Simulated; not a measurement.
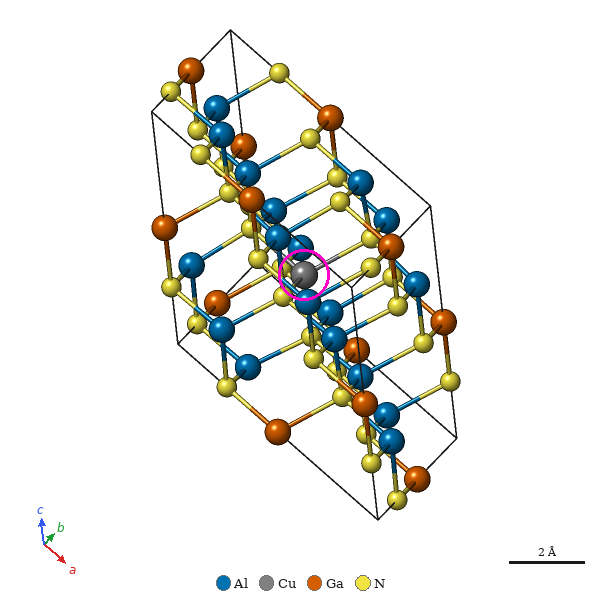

We look at a ball-and-stick model of the crystal slightly off an axis. The parallelepiped is the supercell. The host is Al3GaN4, in a cell of 32 sites, and the cell carries a charge of -1. A ring marks the defect's site.

Q: Identify the point defect.

A: Copper on a gallium site (a substitutional impurity). It is bonded to four N in a tetrahedral arrangement at about 2.0 Å.

Calculation details: unnamed code, DFT PBE, scalar-relativistic, plane waves, PAW; 420 eV cutoff, Brillouin-zone sampling on a 2×2×2 mesh, Gaussian smearing of 0.01 eV, collinear spins.

Q: Does the defect carry a magnetic moment?

A: Yes, a net moment of 1.0 μB per cell in this solution.

The atoms were relaxed in the host's cell with the program, DFT PBE, scalar-relativistic, plane waves, PAW.

Cost: the PBE relaxation behind this (32 atoms in its input) took 40 s (wall time) on 4 threads of Intel Xeon Platinum 8488C (Sapphire Rapids), with a peak memory of 1.2 GiB. The machine was shared with other jobs. The program was a development build.
